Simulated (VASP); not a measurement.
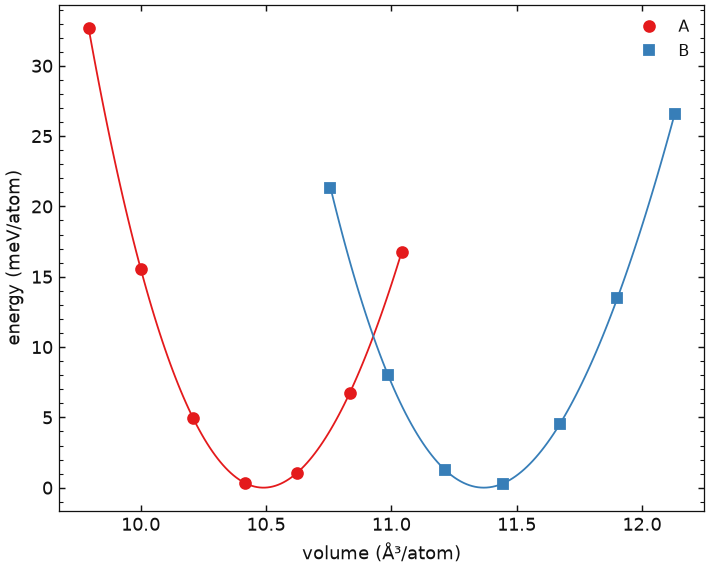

The figure compares two calculations of the energy against volume, each curve from its own zero. The first is for GaN, space group F-43m (No. 216).

The cell holds 2 atoms.

Calculation (VASP 6.6.1): plane-wave DFT, no spin polarisation; energies at scaled volumes of the given cell, shape and fractions fixed, counted from the fit's minimum, third-order Birch-Murnaghan fit. Level: PBEsol.

- k mesh: 10×10×10
- occupations: Fermi–Dirac
- smearing width: 0.05 eV
- potentials: VASP PAW PBE potentials, recommended
- wave cutoff: 520 eV

In the second, Ga is replaced by Al on all its sites, which gives AlN in the same structure.

Which of A and B is the second calculation, and what did the change do?

A. The equilibrium volume falls from 11.37 to 10.49 Å³/atom (−7.7 %) and the bulk modulus rises from 188 to 202 GPa (+7.4 %).

V0 and the bulk modulus come from third-order Birch–Murnaghan fits.

Time and hardware: 15 timed runs behind this (inputs of 2 atoms) needed 5 s to 2.4 min of wall time each (median 20 s), on one MPI rank of Intel Xeon Platinum 8375C (Ice Lake) or Intel Xeon Platinum 8488C (Sapphire Rapids). The hosts were shared with other jobs.
